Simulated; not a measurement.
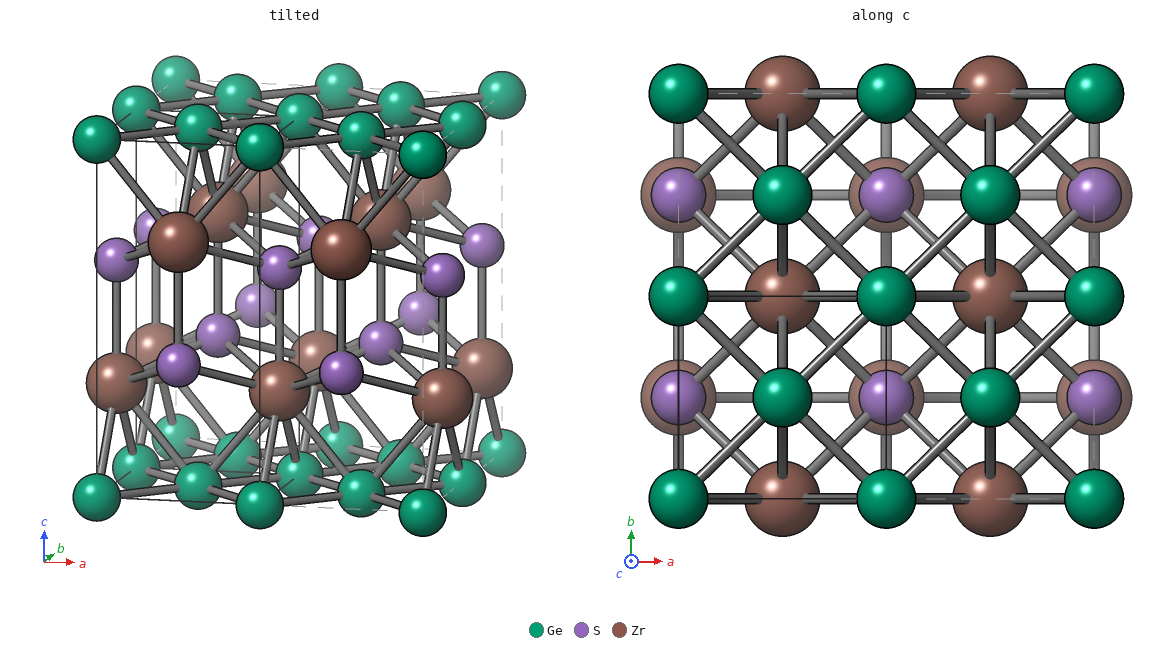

Shown here is a ball-and-stick view of the crystal, taken slightly off an axis and along the c axis. The structure is repeated 2×2×1 times; solid lines mark one unit cell. Cell: a = 3.672 Å, b = 3.579 Å, c = 7.965 Å, α = 90.00°, β = 90.00°, γ = 90.00°.

The formula is ZrGeS. Strictly the space group is Pmmn (No. 59, within 0.01 Å). It is a distorted form of a primitive tetragonal structure, space group P4/nmm (No. 129) within 0.25 Å: PbFCl type. The cell has 6 atoms, namely 2 Zr, 2 Ge, 2 S. Ge bonds to four Zr and four Ge (about 2.9 Å to Zr, 2.6 Å to Ge). Each S is bonded to five Zr at about 2.7 Å. About every Zr there are five S and four Ge (about 2.7 Å to S, 2.9 Å to Ge). Some metal-metal contacts may not be counted. The bonds build a three-dimensional framework.

Provenance: a structure based on an entry of the Crystallography Open Database. It was relaxed with DFT PBEsol, scalar-relativistic, plane waves, PAW under a constraint or pressure on the cell, so some stress remains.

Time and hardware: the PBEsol cell relaxation behind this (6 atoms in its input) took 2.5 min of wall time on one thread of Arm Neoverse V2, with a peak memory of 0.69 GiB. The host was shared, and the program was a development build.
